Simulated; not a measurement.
# HfO2 (P4_2/nmc): Born charges and dielectric tensor with PBE

Aim: the Born charges and dielectric tensor of HfO2 with PBE.

All numbers are computed with an electronic-structure code; they aren't measurements. Logs are shortened: lines on timing, memory, paths and dates and some standing lists are left out, and cuts for length are marked.

**1. Starting point**

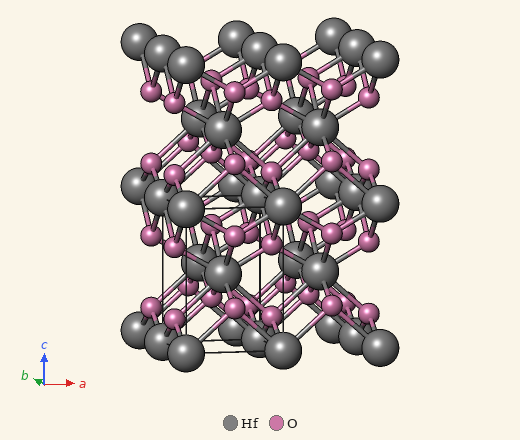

The structure, seen slightly off an axis (hafnium grey, oxygen pink).

Measurements of this composition are mostly on another form, of space group No. 14.

**2. Born charges and dielectric tensor, PBE**

The input, input.yaml:

```yaml
crystal:
  lattice:
    - [3.55801933, 0.0, 0.0]
    - [0.0, 3.55801933, 0.0]
    - [0.0, 0.0, 5.17186121]
  atoms:
    - { symbol: Hf, position: [0.0, 0.0, 0.0] }
    - { symbol: Hf, position: [0.5, 0.5, 0.5] }
    - { symbol: O, position: [0.0, 0.5, 0.19720788] }
    - { symbol: O, position: [0.5, 0.0, 0.30279212] }
    - { symbol: O, position: [0.5, 0.0, 0.80279212] }
    - { symbol: O, position: [0.0, 0.5, 0.69720788] }
hamiltonian:
  xc: pbe
  pseudopotentials: { kind: paw }
kpoints:
  mp_grid: { grid: [6, 6, 6] }
scf:
  occupations: { method: fixed }
output:
  eigenvalues: true
dielectric:
  method: response
```

Potentials or basis: built-in PAW.

On the command line:

```sh
dft run input.yaml --threads 2 --pin off --max-ram 5632MiB --backend cpu --events-out ev --progress --plain --runs-dir out
```

Output:

```text
Warning: RAYON_NUM_THREADS=2 ignored (pool sized by the plan → 2); use --threads N
Engine: dft, aarch64-unknown-linux-gnu
Pseudopotentials: kind: paw
Pseudopotential: Hf, paw, valence charge 26, recommended cutoff 420 eV (normal), Hf.paw
Pseudopotential: O, paw, valence charge 6, recommended cutoff 420 eV (normal), O.paw
Functional definition: PBE
  parameter kappa = 0.804
  parameter beta = 0.06672455060314922
  exchange = pbe_x(kappa = kappa, mu = beta*pi^2/3)
  correlation = pbe_c(beta = beta)
Crystal: 6 atoms, lattice volume = 65.473 Å³
Basis set: ecut = 420 eV, 1277 PW (Γ), exchange–correlation on 48×48×72 points (8 copies of the dense FFT grid, shifted against one another)
Bands: 46, of which v1, the nominal top of the filled ones, is band 38 counted from 1 (37 counted from 0)
Symmetry: 16 space group operations
k-points: 80 of 216 (irreducible under 2 space group operations, time reversal used)
Non-local potential: Hf, projectors of the file, l = 0: 3, l = 1: 2, l = 2: 2, l = 3: 3
Non-local potential: O, projectors of the file, l = 0: 2, l = 1: 2, l = 2: 1
PAW form: soft (Blöchl's): semilocal exchange-correlation on the pseudo side does not see the compensation charge
PAW one-centre angular grid: Hf, 590 points (default); XC on 64 Gauss nodes
PAW one-centre angular grid: O, 110 points (default); XC on 64 Gauss nodes
Initial density: superposition of atomic densities (neutral atoms: chi_scale 0, normalization atom), corrected by the library's trained network
Initial wavefunctions: pseudopotential atomic-orbital guess
Functional: x = pbe(κ = 0.804, μ = 0.2195149727645171), c = pbe(β = 0.06672455060314922)
SCF iter   1: F=—  HF=-33722.957194 eV  |F-HF|=—  |Δ(HF+E_count)|=         —  Δρ=3.41e-3  dr2=1.98e-3  ethr=1.77e-3  ⟨swp⟩=4.1  Hψ=10304  notcnv=0  defer=322
preconditioner: auto → Resta (q_TF=auto, 2.797 Å⁻¹)  ε∞=5.5  [insulator: Δε(μ)=4.757 eV  Ē_g=18.361 eV  n_scr=28 (ndim 8)  ℏωp=38.9 eV  f_vac=0.056  ε∞_Penn≈5.5]
SCF iter   2: F=—  HF=-33722.958292 eV  |F-HF|=—  |Δ(HF+E_count)|=   1.10e-3  Δρ=1.84e-3  dr2=7.31e-4  ethr=2.61e-6  ⟨swp⟩=2.1  Hψ=7305  notcnv=0  defer=480
SCF iter   3: F=—  HF=-33722.958754 eV  |F-HF|=—  |Δ(HF+E_count)|=   4.62e-4  Δρ=5.16e-4  dr2=1.45e-4  ethr=9.62e-7  ⟨swp⟩=2.0  Hψ=5943  notcnv=0  defer=480
SCF iter   4: F=—  HF=-33722.958720 eV  |F-HF|=—  |Δ(HF+E_count)|=   3.45e-5  Δρ=1.70e-4  dr2=1.80e-5  ethr=1.90e-7  ⟨swp⟩=2.0  Hψ=5782  notcnv=0  defer=297
SCF iter   5: F=—  HF=-33722.958729 eV  |F-HF|=—  |Δ(HF+E_count)|=   9.09e-6  Δρ=8.39e-5  dr2=4.70e-6  ethr=2.36e-8  ⟨swp⟩=2.0  Hψ=5425  notcnv=0  defer=297
SCF iter   6: F=—  HF=-33722.958729 eV  |F-HF|=—  |Δ(HF+E_count)|=   1.79e-7  Δρ=2.91e-5  dr2=7.24e-7  ethr=6.18e-9  ⟨swp⟩=2.0  Hψ=5530  notcnv=0  defer=297
SCF iter   7: F=—  HF=-33722.958730 eV  |F-HF|=—  |Δ(HF+E_count)|=   6.83e-7  Δρ=1.53e-5  dr2=9.34e-8  ethr=9.52e-10  ⟨swp⟩=2.0  Hψ=5625  notcnv=0  defer=297
SCF iter   8: F=—  HF=-33722.958730 eV  |F-HF|=—  |Δ(HF+E_count)|=   1.39e-7  Δρ=1.40e-6  dr2=8.91e-10  ethr=1.23e-10  ⟨swp⟩=2.1  Hψ=5850  notcnv=0  defer=297
[... 30 lines left out ...]
  E_hartree    = 5316.546671
  E_xc         = -897.070881
  E_vxc        = -911.654407  (∫ρ·V_xc dr)
  E_paw        = -14487.568367  (= ΣΔE_a)
  E_vpaw       = 2706.045835  (= ΣTr[D̂ρ^β])
  E_aug_tail   = 0.010097  (compensation charges beyond the density's cutoff)
  E_ewald      = -11327.768996
  E_smearing   = -0.000000  (= −TS)
  E_closure    = 0.000000  (closes the sum)
  Σ components = -33722.958730   (vs F -33722.958730, Δ=0.00e0)
--- Band table (eV; the first three rows and the last of 80) ---
  k-point 0: bands = ["-44.9280", "-44.9107", "-14.0150", "-13.6337", "-13.6337", "-13.5697", "-13.5194", "-13.5194", "-2.8968", "-1.2801", "-0.9224", "-0.4474", "5.2032", "5.2032", "5.2094", "5.2172", "5.2172", "5.2375", "5.2378", "5.2462", "5.2462", "5.2635", "5.2659", "5.2659", "5.2744", "5.4349", "9.8545", "10.4180", "10.6248", "10.6248", "12.5769", "12.5769", "13.8945", "13.8945", "14.5269", "15.0831", "15.1360", "15.1360", "19.9761", "19.9918", "21.2264", "21.4489", "21.7582", "22.8467", "24.3595", "24.3595"]
  k-point 1: bands = ["-44.9268", "-44.9119", "-13.9877", "-13.6261", "-13.6261", "-13.6024", "-13.5271", "-13.5271", "-2.7810", "-1.2267", "-1.0873", "-0.4958", "5.2044", "5.2044", "5.2092", "5.2183", "5.2183", "5.2392", "5.2452", "5.2452", "5.2480", "5.2617", "5.2639", "5.2643", "5.2643", "5.4152", "10.1051", "10.6899", "10.6999", "10.6999", "12.3056", "12.3056", "14.0859", "14.1158", "14.1158", "14.6608", "15.1537", "15.1537", "20.0733", "20.1266", "21.2237", "21.3298", "22.1187", "23.2778", "24.4011", "24.4011"]
  k-point 2: bands = ["-44.9237", "-44.9150", "-13.9113", "-13.6892", "-13.6054", "-13.6054", "-13.5481", "-13.5481", "-2.4575", "-1.4938", "-1.0773", "-0.6483", "5.2071", "5.2071", "5.2126", "5.2199", "5.2199", "5.2423", "5.2438", "5.2438", "5.2439", "5.2569", "5.2607", "5.2607", "5.2753", "5.3684", "10.8119", "10.9177", "10.9177", "11.4357", "11.8130", "11.8130", "13.0422", "13.6625", "14.4411", "14.4411", "15.1884", "15.1884", "20.3053", "20.5169", "21.0247", "21.1960", "22.9102", "24.2361", "24.5476", "24.5476"]
  k-point 79: bands = ["-44.9080", "-44.9080", "-13.8751", "-13.8751", "-13.8751", "-13.8751", "-13.6771", "-13.6771", "-0.9035", "-0.9035", "-0.9035", "-0.9035", "5.1944", "5.1944", "5.2107", "5.2107", "5.2208", "5.2208", "5.2208", "5.2208", "5.2247", "5.2247", "5.2739", "5.2739", "5.2739", "5.2739", "10.6916", "10.6916", "10.7472", "10.7472", "13.3079", "13.3079", "13.3079", "13.3079", "13.7785", "13.7785", "15.1918", "15.1918", "21.2337", "21.2337", "21.5536", "21.5536", "22.6902", "22.6902", "22.6902", "22.6902"]
--- Dielectric response (ions clamped): 3 representative field directions + reference, inside a basis on a mesh of 216 k-points (Σ response iterations 18) ---
  ε∞ (high-frequency dielectric tensor):
        5.243268     0.000000     0.000000
        0.000000     5.243268     0.000000
        0.000000     0.000000     4.727084
  Born effective charges Z* (e; rows j = field, columns β = displacement):
    site 0:
         5.55016   -0.00000    0.00000
        -0.00000    5.55016    0.00000
        -0.00000   -0.00000    4.80726
    site 1:
         5.55016   -0.00000   -0.00000
        -0.00000    5.55016   -0.00000
         0.00000    0.00000    4.80726
    site 2:
        -2.07679   -0.00000    0.00000
         0.00000   -3.47337   -0.00000
         0.00000   -0.00000   -2.40363
    site 3:
        -2.07679   -0.00000   -0.00000
         0.00000   -3.47337   -0.00000
        -0.00000    0.00000   -2.40363
    site 4:
        -3.47337    0.00000   -0.00000
        -0.00000   -2.07679    0.00000
         0.00000    0.00000   -2.40363
    site 5:
        -3.47337    0.00000    0.00000
        -0.00000   -2.07679   -0.00000
         0.00000    0.00000   -2.40363
  Z* charge neutrality: 3.283e-3 e pre-enforcement
  solved inside a basis spanned on kpoints, on 6×6×6 k-points, its susceptibility summed on 10×10×8: ε∞ is read to err by 1.5e-2, Z* by 2.8e-2 e (field_mesh: kpoints solves on kpoints); Z* is corrected for what the basis lacks
```

It took 79 s on 2 threads of Arm Neoverse V1, shared host; peak memory 1.1 GiB.

Results:

```
Free energy                             : -33722.9587 eV
Band gap on the k mesh                  : 4.77 eV, indirect (least direct gap 4.84 eV)
Electronic dielectric tensor (diagonal) : 5.24, 5.24, 4.73
Born charges (mean of the diagonal)     : Hf +5.30; O -2.65 e
```

Levels at points of the mesh, in eV from the valence-band top:
| k point | band 34 | band 35 | band 36 | band 37 | band 38 | band 39 | band 40 | band 41 | band 42 | band 43 |
| --- | --- | --- | --- | --- | --- | --- | --- | --- | --- | --- |
| (0.00, 0.00, 0.00) | -1.31 | -0.68 | -0.12 | -0.07 | -0.07 | 4.77 | 4.79 | 6.02 | 6.24 | 6.55 |
| (0.00, 0.00, -0.50) | -2.71 | -0.63 | -0.63 | 0.00 | 0.00 | 5.44 | 5.44 | 5.75 | 5.75 | 8.73 |
| (0.00, -0.50, 0.00) | -2.17 | -1.40 | -1.40 | -0.14 | -0.14 | 5.18 | 5.18 | 6.21 | 6.21 | 7.55 |
| (0.00, -0.50, -0.50) | -1.89 | -1.37 | -1.37 | -0.94 | -0.94 | 5.32 | 5.32 | 5.68 | 5.68 | 7.59 |
| (-0.50, 0.00, 0.00) | -2.17 | -1.40 | -1.40 | -0.14 | -0.14 | 5.18 | 5.18 | 6.21 | 6.21 | 7.55 |
| (-0.50, 0.00, -0.50) | -1.89 | -1.37 | -1.37 | -0.94 | -0.94 | 5.32 | 5.32 | 5.68 | 5.68 | 7.59 |
| (-0.50, -0.50, 0.00) | -1.07 | -0.80 | -0.80 | -0.50 | -0.50 | 5.81 | 5.81 | 6.20 | 6.20 | 7.35 |
| (-0.50, -0.50, -0.50) | -1.90 | -1.43 | -1.43 | -0.01 | -0.01 | 6.03 | 6.03 | 6.35 | 6.35 | 7.48 |

Electronic dielectric tensor:
```
5.24 0.00 0.00
0.00 5.24 0.00
0.00 0.00 4.73
```

Born effective charge tensors (e):
atom 1, Hf
```
5.55 0.00 0.00
0.00 5.55 0.00
0.00 0.00 4.81
```
atom 2, Hf
```
5.55 0.00 0.00
0.00 5.55 0.00
0.00 0.00 4.81
```
atom 3, O
```
-2.08  0.00  0.00
 0.00 -3.47  0.00
 0.00  0.00 -2.40
```
atom 4, O
```
-2.08  0.00  0.00
 0.00 -3.47  0.00
 0.00  0.00 -2.40
```
atom 5, O
```
-3.47  0.00  0.00
 0.00 -2.08  0.00
 0.00  0.00 -2.40
```
atom 6, O
```
-3.47  0.00  0.00
 0.00 -2.08  0.00
 0.00  0.00 -2.40
```

Caveat: spin-orbit coupling is left out, which moves the levels of the heavy elements.
